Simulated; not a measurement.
Given this structure:

```cif
data_structure
_symmetry_space_group_name_H-M 'F -4 3 m'
_symmetry_Int_Tables_number 216
_cell_length_a 3.5537
_cell_length_b 3.5537
_cell_length_c 3.5537
_cell_angle_alpha 90.000
_cell_angle_beta 90.000
_cell_angle_gamma 90.000
_cell_volume 44.88
loop_
_atom_site_label
_atom_site_type_symbol
_atom_site_symmetry_multiplicity
_atom_site_Wyckoff_symbol
_atom_site_fract_x
_atom_site_fract_y
_atom_site_fract_z
_atom_site_occupancy
B1 B 4 a 0.00000 0.00000 0.00000 1
N1 N 4 c 0.25000 0.75000 0.75000 1
```

Q: Work out the structure from the coordinates.

A: The stoichiometry is BN. The space group is F-43m (No. 216); the lattice is face-centred cubic. It belongs to the family called zinc blende (sphalerite type). Content of the cell: 4 B, 4 N (Z = 4). B is surrounded by four N in a tetrahedral arrangement at 1.54 Å. About every N there are four B in a tetrahedral arrangement at 1.54 Å. The bonds build a three-dimensional framework.

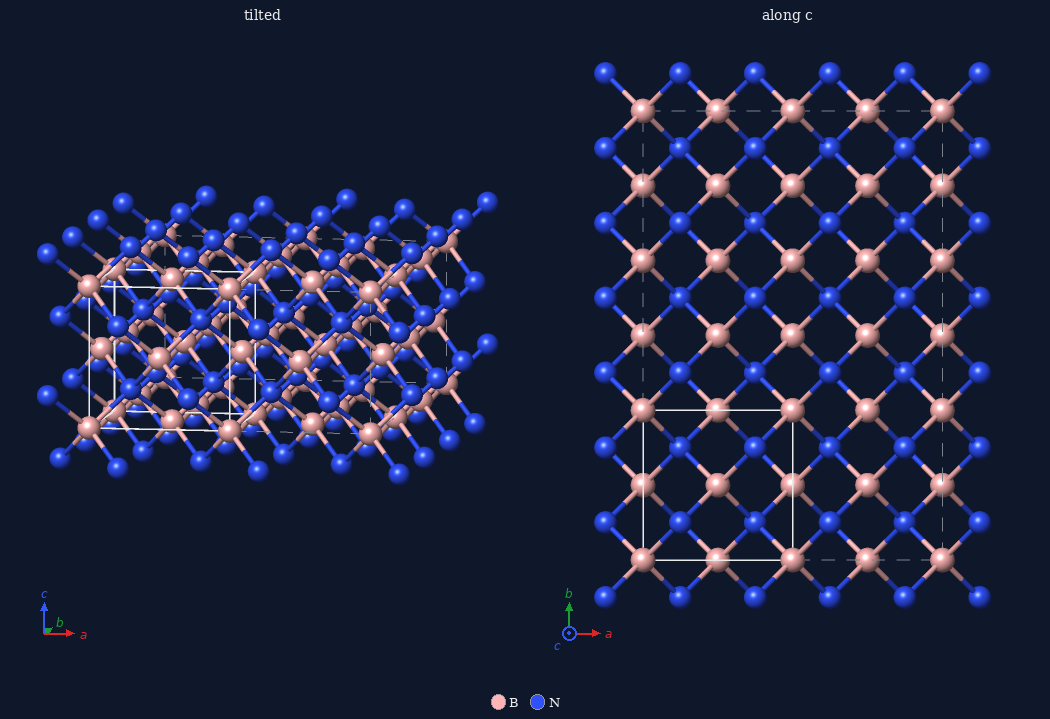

Crystal structure, ball-and-stick style, seen slightly off an axis and along the c axis. The conventional unit cell (solid box) is repeated to 2×3×1 cells. Some atoms of the next cells are drawn as well. Colours: boron pink, nitrogen blue.

The structure was taken from a structure as deposited in the Crystallography Open Database. The cell was then strained or its atoms displaced on purpose. The program was used for an electronic-structure calculation on it.

At this level of theory the cell isn't at rest (compressed, at 25 GPa), so its distances can differ from those at equilibrium, the more so the softer the solid.

The run behind this (2 atoms in its input) needed 7.6 s of wall time on one thread (processor not recorded). The program was a development build.
